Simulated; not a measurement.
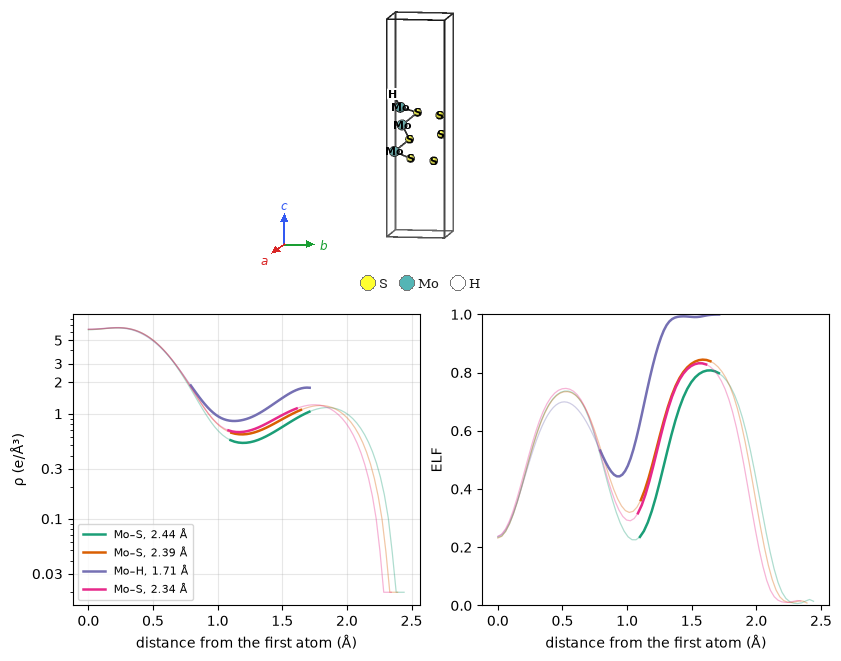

*Mo3HS6 (slab). Valence pseudo-density and electron localisation function along straight lines between neighbouring atoms. Thin, pale parts lie inside the atomic spheres. The structure is drawn too.*

Relaxed with some atoms or directions held in place (force components of up to 0.6 eV/Å remain); spin-polarised.

Theory: DFT PBEsol, scalar-relativistic, plane waves, PAW.

Core electrons are frozen (PAW), and the valence fields are smoothed inside the atomic spheres.

Input file:

```
crystal:
  lattice:
    - [3.1431208318, 0.0, 0.0]
    - [-1.5715604159, 6.3484649833, 0.0]
    - [0.0, 0.0, 25.5089154047]
  atoms:
    - { symbol: S, position: [0.1419093218, 0.2838186435, 0.3332168328] }
    - { symbol: S, position: [0.8989910953, 0.7979821907, 0.3506770702] }
    - { symbol: Mo, position: [0.5306428742, 0.0612857485, 0.3771528413] }
    - { symbol: S, position: [0.6725497414, 0.3450994829, 0.4388300154] }
    - { symbol: S, position: [0.4296315151, 0.8592630302, 0.4562902528] }
    - { symbol: Mo, position: [0.0614512492, 0.1229821316, 0.4836436684] }
    - { symbol: S, position: [0.2059532757, 0.4121474267, 0.5462828999] }
    - { symbol: S, position: [0.9590953641, 0.9183466498, 0.5641041816] }
    - { symbol: Mo, position: [0.5909650003, 0.182115076, 0.5838159841] }
    - { symbol: H, position: [0.5909650003, 0.182115076, 0.6567316675], spin: 1.0 }
basis:
  ecutwfc: 420
kpoints:
  mp_grid: { grid: [9, 4, 1] }
hamiltonian:
  xc: pbesol
scf:
  occupations: { method: gaussian, width: 0.05 }
output:
  forces: true
  eigenvalues: true
  populations: true
  write_density: true
  write_potential: true
  elf: true
  volumetric_format: npy
magnetization:
  spin_polarized: true
relax:
  adjacent_minimum: "off"
  f_tol: 0.03
  max_steps: 70
  constraints: [{ sites: [0, 1, 2, 3, 4] }]
efield:
  axis: 3
  dipole_correction: true
  ramp_width: 0.04
```

Run with:

```sh
dft run input.yaml --threads 2 --pin off --max-ram 5120MiB --backend cpu --events-out ev --progress --plain --runs-dir out
```

The fields are those of the run's last geometry, not of the input's.

What can be read from the curves?

Answer. Mo–S (2.44 Å): ρ is about 0.53 e/Å³ halfway; the ELF peaks at about 0.80 in the valence shell of S, 0.8 Å from its nucleus, and is about 0.35 at the midpoint.
Mo–S (2.39 Å): the density is about 0.64 e/Å³ at the midpoint; the ELF peaks at about 0.85 in the valence shell of S, 0.8 Å from its nucleus, and is about 0.50 at the midpoint.
Mo–H (1.71 Å): ρ at the midpoint is about 1.4 e/Å³; the ELF climbs to about 1 towards the hydrogen.
Mo–S (2.34 Å): ρ at the midpoint is about 0.67 e/Å³; the ELF peaks at about 0.85 in the valence shell of S, 0.8 Å from its nucleus, and is about 0.45 at the midpoint.

Time and hardware: the PBEsol relaxation behind this (10 atoms in its input) took 18 min of wall time on 2 threads of Arm Neoverse V1, with a peak memory of 1.2 GiB. The host was shared with other jobs. The program was a development build.
